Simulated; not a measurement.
System: Al₂GaN₃, space group Cm (No. 8).

The given structure:
```xyz
12
Lattice="5.7432 -1.5679 0.0009 5.7432 1.5679 0.0009 -1.8962 0.0000 7.1753" Properties=species:S:1:pos:R:3 pbc="T T T"
Al   10.1075    0.0000    2.7943
Al    8.7375    0.0000    5.5747
Al    1.7198    0.0000    3.1898
Al    6.1492    0.0000    0.8118
Ga    3.0737    0.0000    0.4138
Ga    5.6346    0.0000    5.1802
N     1.3446    0.0000    1.3277
N     3.9155    0.0000    6.1171
N     8.4226    0.0000    3.6975
N     7.0704    0.0000    6.4713
N     0.0239    0.0000    4.0521
N     4.4899    0.0000    1.7444
```

Input of one of the runs behind the figure:
```
crystal:
  lattice:
    - [5.6958666623, -1.5554487587, 0.0016045994]
    - [5.6958666623, 1.5554487587, 0.0016045994]
    - [-1.8797070773, 0.0, 7.1171527645]
  atoms:
    - { symbol: Al, position: [0.9442414536, 0.9442414536, 0.3891991238] }
    - { symbol: Al, position: [0.8889561913, 0.8889561913, 0.7766529985] }
    - { symbol: Al, position: [0.2231898781, 0.2231898781, 0.444501849] }
    - { symbol: Al, position: [0.5540528767, 0.5540528767, 0.1130329067] }
    - { symbol: Ga, position: [0.2770715337, 0.2770715337, 0.0576002932] }
    - { symbol: Ga, position: [0.6096385604, 0.6096385604, 0.7217925935] }
    - { symbol: "N", position: [0.1475692641, 0.1475692641, 0.1850281987] }
    - { symbol: "N", position: [0.4816163943, 0.4816163943, 0.8525015073] }
    - { symbol: "N", position: [0.8183354685, 0.8183354685, 0.5150486514] }
    - { symbol: "N", position: [0.7644028017, 0.7644028017, 0.9017133658] }
    - { symbol: "N", position: [0.0953106005, 0.0953106005, 0.5647199895] }
    - { symbol: "N", position: [0.4309799773, 0.4309799773, 0.2430095122] }
basis:
  ecutwfc: 420
kpoints:
  mp_grid: { grid: [8, 8, 4] }
hamiltonian:
  xc: pbesol
scf:
  occupations: { method: gaussian, width: 0.02 }
output:
  forces: true
  stress: true
  eigenvalues: true
relax:
  adjacent_minimum: "off"
  f_tol: 0.008
  max_steps: 50
  cell: { stress_tol: 0.08, p_target: 5.0 }
```

Launched with:
```bash
dft run input.yaml --threads 2 --pin off --max-ram 5120MiB --backend cpu --events-out ev --progress --plain --runs-dir out
```

Computed with an electronic-structure code: volume, enthalpy and cell of a crystal along a series of hydrostatic pressures at zero temperature, keeping its symmetry; changes are against the given cell; the k mesh follows the cell and the gap; plane waves with PAW datasets, Γ-centred k mesh. Level: PBEsol, no spin polarisation.

```tsv
setting	value
wave cutoff	420 eV
occupations	Gaussian
k mesh at zero pressure	8×8×4
smearing width at zero pressure	0.02 eV
```

What does the calculation give for the volume change against applied pressure? The applied pressure takes the values −2, 0, 2, 5, 10, 20 GPa.

The volume change falls from 1.07 % at applied pressure −2 GPa to −8.19 % at 20 GPa.

```tsv
applied pressure (GPa)	volume change (%)
-2	1.07
0	0.00
2	-1.01
5	-2.39
10	-4.51
20	-8.19
```

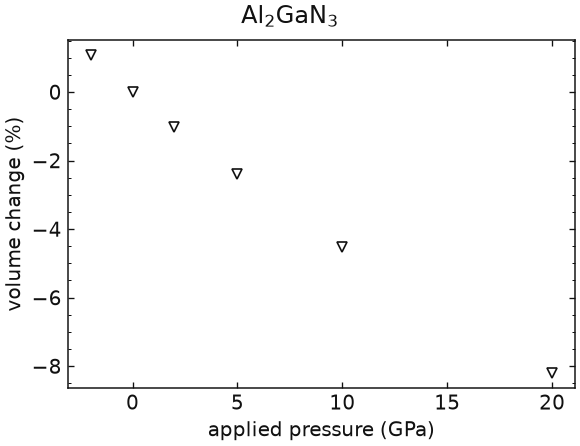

Time and hardware: 6 timed runs behind this (inputs of 12 atoms) needed 76 s to 2.6 min of wall time each (median 98 s), on 2 threads of AMD EPYC 7R43 (Zen 3) or Arm Neoverse V1. Among them: PBEsol cell relaxation, 2.6 min. The hosts were shared, and the program was a development build.
